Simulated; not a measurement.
## Electronic structure of K$_{12}$AlH$_{6}$C$_{2}$Cl$_{13}$ (slab) in real space

```
CELL_PARAMETERS angstrom
8.85785 0.00000 0.00000
0.00000 8.85785 0.00000
0.00000 0.00000 29.15374
ATOMIC_POSITIONS crystal
K 0.25000 0.25000 0.27441
K 0.25000 0.75000 0.27441
K 0.75000 0.25000 0.27441
K 0.75000 0.75000 0.27441
Cl 0.50000 0.50000 0.27441
Cl 0.50000 0.00000 0.27441
Cl 0.00000 0.50000 0.27441
Cl 0.00000 0.00000 0.27441
K 0.49973 0.50485 0.38206
K 0.49942 0.00365 0.38186
K 0.99916 0.50407 0.38240
K 0.99948 0.00433 0.38234
Cl 0.74999 0.75433 0.38216
Cl 0.74925 0.25407 0.38165
Cl 0.24890 0.75401 0.38164
Cl 0.24968 0.25440 0.38178
K 0.74955 0.75756 0.49007
K 0.74800 0.25646 0.48842
K 0.24824 0.75620 0.48857
K 0.25054 0.25750 0.48873
Cl 0.99980 0.00799 0.49058
Cl 0.99873 0.50563 0.49093
Cl 0.49806 0.00505 0.48941
Cl 0.49921 0.50866 0.48951
Al 0.57853 0.16073 0.65733
C 0.54871 0.25310 0.71741
H 0.65168 0.31353 0.72795
H 0.45648 0.33606 0.71718
H 0.52528 0.16843 0.74400
C 0.53044 0.25139 0.59816
H 0.61771 0.33435 0.58850
H 0.52289 0.16635 0.57077
H 0.42392 0.31537 0.59940
Cl 0.67844 0.94166 0.65620
```

These are results of DFT PBE+D3(BJ), scalar-relativistic, plane waves, PAW, not measurements.

In a PAW calculation such maps are meaningful between the atoms, not at the nuclei.

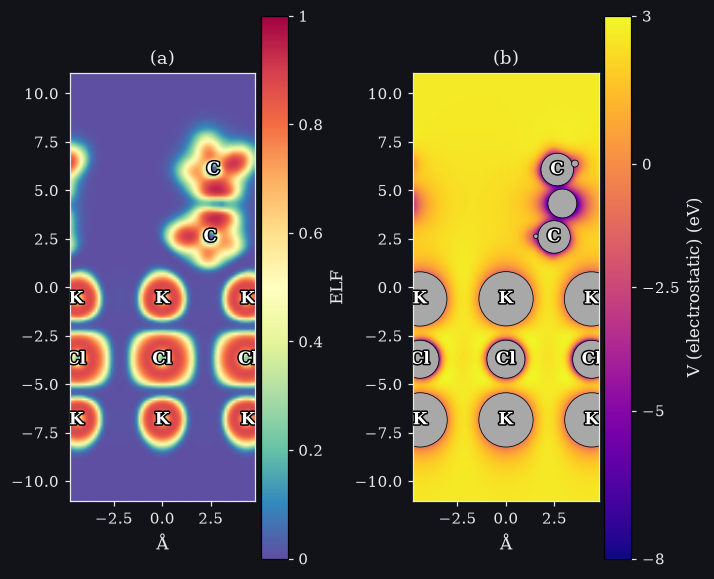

Figure 1. (a) electron localisation function; (b) electrostatic potential (local pseudopotential plus Hartree) felt by an electron on the (010) plane of the calculation cell, a cut from vacuum to vacuum. Grey discs cover the atomic cores in the potential map.

### Read the bonding off the picture.

Atoms in the plane: K, Cl and C.
Atoms just off the plane (Al, 0.8 Å away) can leave unmarked features too.
K–Cl (3.11 Å): the ELF peaks at about 0.90 in the valence shell of Cl, 0.8 Å from its nucleus, and drops to about 0.05 between the two atoms; a closed-shell, largely ionic contact.
K–Cl (3.13 Å): the ELF is about 0.10 at the midpoint (a largely ionic contact).
The features right at K lie inside the PAW spheres, where the map follows smoothed inner orbitals and isn't to be read closely.
Outside the cores the potential energy rises away from the atoms and is highest in the vacuum; its zero is arbitrary.

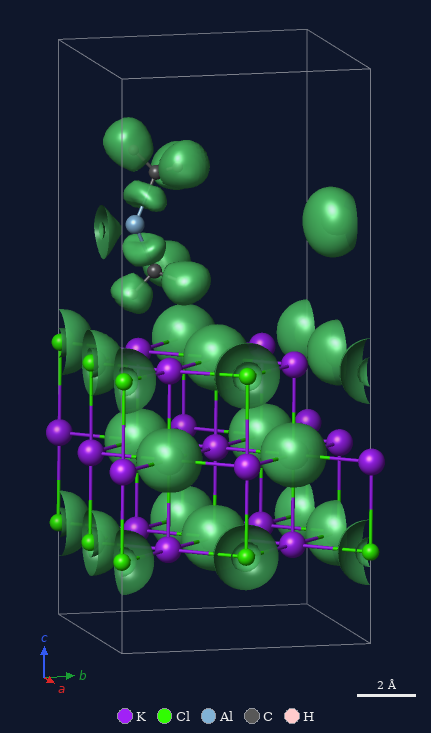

Figure 2. Isosurface of the ELF at 0.8 (green), seen slightly off an axis. Only the valence region is drawn (cores and ρ < 0.01 e/Å³ removed). Sticks mark near contacts.

### What do the ELF domains correspond to?

The surface consists of two regions between bonded Al–C atoms (shared pairs), six regions around hydrogen nuclei, one region on Cl in which the atom's valence shell and bonds are merged and twelve regions wrapped around Cl (the valence shell of each), counted in one cell of 34 atoms. Counts are for one cell; the picture repeats the cell along the surface. Profiles from the grid: C–H (1.10 Å): the ELF climbs to about 1 towards the hydrogen, as it does in any bond to H: an ordinary covalent bond to hydrogen. Al–C (1.95 Å): the ELF peaks at about 0.95 between the atoms, as expected for a polar covalent bond.

### Does the calculation make it a metal, or give it a gap?

It is gapped, with a Kohn–Sham gap of 4.6 eV at the computed k-points, an upper bound to the gap of this method.

Run time: the PBE+D3(BJ) relaxation behind this (34 atoms in its input) took 3.9 min on 4 threads of Arm Neoverse V2, with a peak memory of 5.8 GiB. Command: `dft run input.yaml --threads 4 --pin off --max-ram 10240MiB --backend cpu --events-out ev --progress --plain --runs-dir out`. The host was shared with other jobs. The program was a development build.
